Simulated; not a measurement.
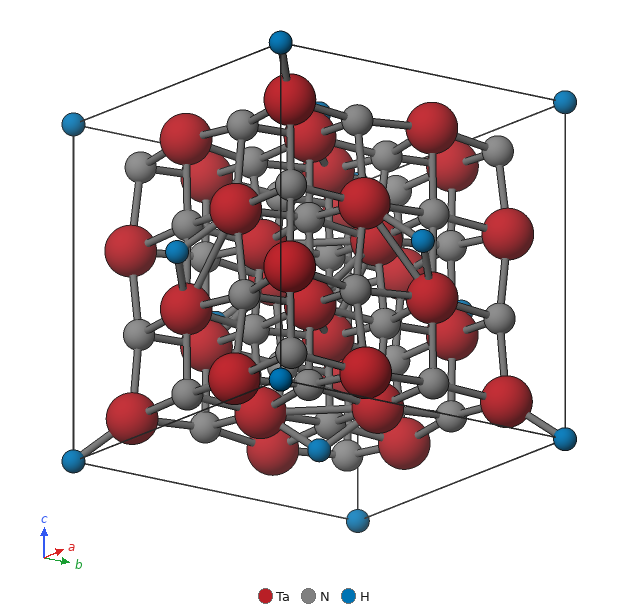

The crystal in a ball-and-stick representation, seen from a general direction. The wireframe shows the conventional unit cell. Cell: a = 8.835 Å, b = 8.835 Å, c = 8.835 Å, α = 90.00°, β = 90.00°, γ = 90.00°.

Caption:

- Its composition is Ta₈HN₈.
- Space group: F-43m (No. 216). Lattice: face-centred cubic.
- Content of the cell: 32 Ta, 4 H, 32 N (Z = 4).
- Counting contacts within bonding distance, the coordination numbers are Ta 9 to 10 (mean 9.5), H 4 and N 6. Some metal-metal contacts may not be counted.

The structure was taken from a structure as deposited in the Crystallography Open Database, repeated into a supercell with a point defect put in. Later steps of the study changed the cell or its atoms. The atoms were relaxed in a fixed cell with DFT PBE, scalar-relativistic, plane waves, PAW.

Cost: a run of the PBE relaxation behind this (17 atoms in its input) took 2 min of wall time on 4 threads of Intel Xeon Platinum 8488C (Sapphire Rapids), with a peak memory of 1.2 GiB. The host was shared with other jobs. The program was a development build.
